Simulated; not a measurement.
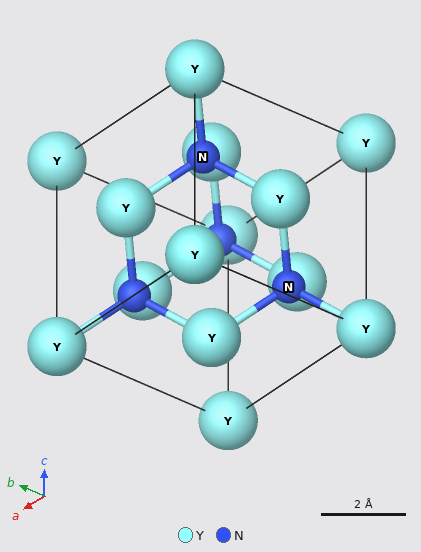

The starting point is a symmetric starting cell of YN. A ball-and-stick model of the conventional cell (4 times the calculation's cell), seen from a free direction. Lengths and directions refer to the drawn axes.

Theory: DFT r2SCAN, scalar-relativistic, plane waves, PAW. Set-up: plane-wave cutoff 500 eV; k-point mesh 10 × 10 × 10; occupations gaussian; smearing width 0.02 eV; no spin polarisation.

The variant: The cell is strained by −4.3 % along a and +4.7 % across it (volume +4.8 %), the atoms keeping their fractional coordinates. No relaxation follows. The starting cell wasn't computed here and needn't be at equilibrium, so pressure and forces aren't due to the change alone.

Q: Predict the response.

A: Near-neighbour distances before and after: N–Y 2.293 → 2.334 Å. The space group (tolerance 0.01 Å) goes from F-43m (No. 216) to I-4m2 (No. 119). The pressure is −7.1 GPa (not all of it need come from the change, since the unchanged cell can be under pressure at this level too). The principal stresses (compression positive) are −5.5 GPa along a and −7.9 GPa across it. All forces vanish by symmetry.

The changed structure in the same view:

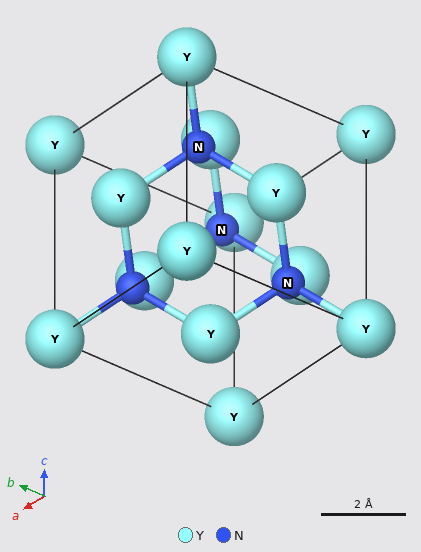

Run time: the r2SCAN single point behind this (2 atoms in its input) took 24 s on one thread (processor not recorded). Launch command: `dft run input.yaml --threads 1 --pin off --max-ram 2560MiB --backend cpu --events-out ev --progress --plain --runs-dir out`. The program was a development build.
